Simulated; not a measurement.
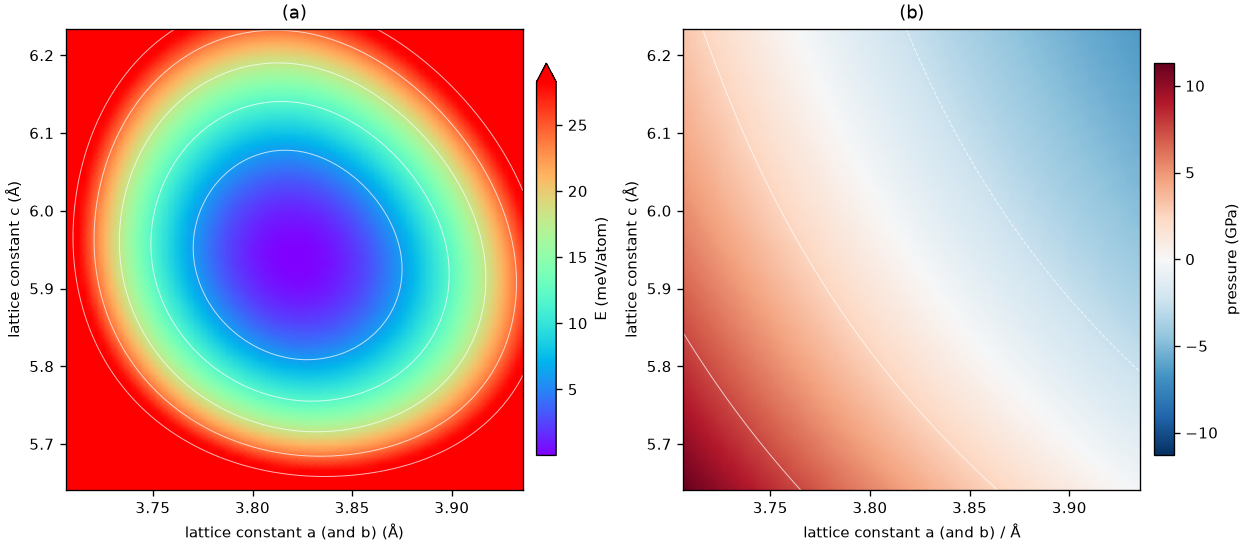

SnP (I4mm, No. 107; 2 atoms in the cell). 
- The energy is mapped over the lattice constants a and c of the conventional cell.
- Coordinates scanned: (1) lattice constant a (and b); (2) lattice constant c.
- Nothing is relaxed (fractional coordinates fixed).
- The grid has 5 × 5 points.
- Energies are in meV/atom, from the lowest grid point.
- The calculation used an electronic-structure code, DFT PBEsol, scalar-relativistic, plane waves, PAW. Settings: cutoff 420 eV, k-mesh 16×16×16, gaussian smearing 0.15 eV, no spin polarisation.

Panel (a) is the energy and panel (b) the computed pressure on the same grid.

In the figure: a smooth colour map with a few white contour lines, one colour for all values above the top of the scale. Between grid points the surface is interpolated.

**How does the pressure vary over the map, and what is it at the lowest grid point?**

It runs from −6.4 GPa at lattice constant a (and b) = 3.936 Å, lattice constant c = 6.234 Å to 11.3 GPa at lattice constant a (and b) = 3.706 Å, lattice constant c = 5.641 Å. At the lowest grid point, lattice constant a (and b) = 3.821 Å, lattice constant c = 5.938 Å, it is 0.0 GPa.

Time and hardware: the run behind this (2 atoms in its input) took 8 min (wall time) on one thread of Arm Neoverse V2. The command was `dft run input.yaml --threads 1 --pin off --max-ram 2048MiB --backend cpu --events-out ev --progress --plain --runs-dir out`. The host was shared, and the program was a development build.
